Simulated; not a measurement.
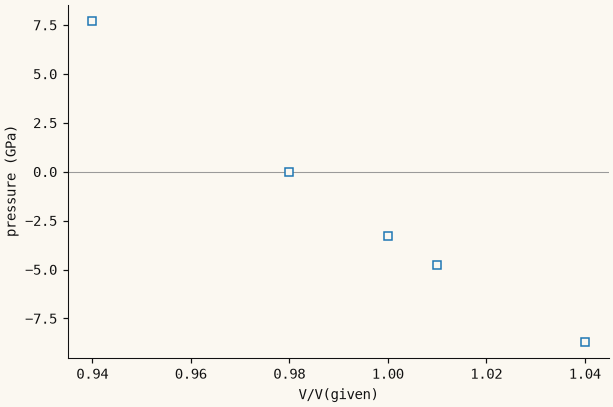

The picture above shows the pressure against V/V(given).

Calculation: periodic Kohn-Sham DFT of a crystal at fixed atoms, scaled to the stated factor times the given cell; pressure positive in compression. Level: PBEsol.

For which of these solids was it computed?
A. BN, P6_3/mmc (No. 194), 9.0 Å³/atom
B. ScPd₃, Pm-3m (No. 221), 15.6 Å³/atom
C. AlAs, F-43m (No. 216), 22.7 Å³/atom

Answer. B, ScPd₃: pressure from −8.7 GPa to 7.7 GPa. The others give: AlAs, pressure from −2.148 GPa to 5.787 GPa; BN, pressure from −12.3 GPa to 11.1 GPa.

For AlAs, limits of the calculation: PAW files made with PBE.

For BN, limits of the calculation: PAW files made with PBE; shape and atomic fractions are frozen while scaling, which makes layered, chain and framework solids too stiff.

For ScPd₃, limits of the calculation: PAW files made with PBE; field gradient without spin-orbit coupling on heavy atoms; no gap: field gradients move with the k mesh.

Timing: 13 timed runs behind this (inputs of 2 to 4 atoms) took 1.6 to 15 s of wall time each (median 2.9 s), on one thread of various Arm Neoverse and Intel Xeon processors. The hosts were shared with other jobs. The program was a development build.
